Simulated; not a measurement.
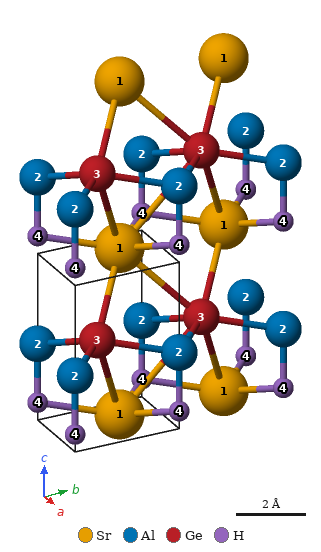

The starting point is a symmetric starting cell of SrAlGeH. A ball-and-stick model of the cell of the calculation, repeated 1 × 2 × 2 with one cell outlined, seen slightly off an axis.

Method: DFT PBE, scalar-relativistic, plane waves, PAW. Set-up: plane-wave cutoff 420 eV; k-point mesh 9 × 9 × 8; occupations gaussian; smearing width 0.05 eV; no spin polarisation.

Now this is done to it. The cell is strained by +2.5 % along c and −3.5 % across it (volume −4.4 %) and atoms are displaced by up to 0.29 Å (root mean square over those that move 0.22 Å) relative to the cell: Al2 0.13 Å along −c, Ge3 0.29 Å along +c. No relaxation follows. The starting cell wasn't computed here and needn't be at equilibrium, so the pressure needn't be due to the change alone.

The input:
```yaml
crystal:
  lattice:
    - [4.1185779992, 0.0, 0.0]
    - [-2.0592889996, 3.5667931747, 0.0]
    - [0.0, 0.0, 5.0938836613]
  atoms:
    - { symbol: Sr, position: [0.33333333, 0.66666667, -0.0028400522] }
    - { symbol: Al, position: [0.0, 0.0, 0.424695635] }
    - { symbol: Ge, position: [0.66666667, 0.33333333, 0.6103959309] }
    - { symbol: H, position: [0.0, 0.0, 0.0969464863] }
basis:
  ecutwfc: 420
kpoints:
  mp_grid: { grid: [9, 9, 8] }
hamiltonian:
  xc: pbe
scf:
  occupations: { method: gaussian, width: 0.05 }
output:
  forces: true
  stress: true
  eigenvalues: true
```

Question: What does the calculation give for the changed structure?

Answer: The pressure is 3.9 GPa (not all of it need come from the change, since the unchanged cell can be under pressure at this level too). The principal stresses (compression positive) are 0.3 GPa along c and 5.8 GPa across it. The largest force is 1.7 eV/Å, on Al2, along +c. The forces mostly point back along the displacements (cosine −0.91). Near-neighbour distances before and after: Ge–Sr 3.703 → 3.926 Å, Ge–Sr 3.304 → 3.088 Å, Al–H 1.752 → 1.670 Å, H–Sr 2.513 → 2.432 Å. The space group stays P3m1 (No. 156).

The changed structure in the same view:

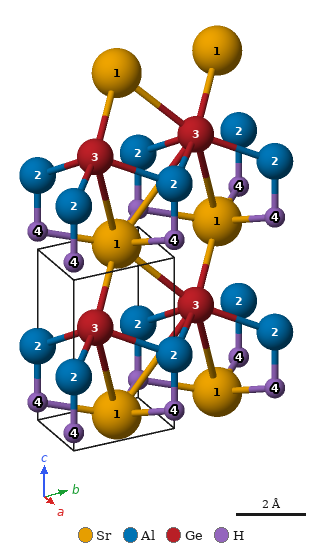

Timing: the PBE single point behind this (4 atoms in its input) needed 12 s on one thread (processor not recorded). The program was a development build.
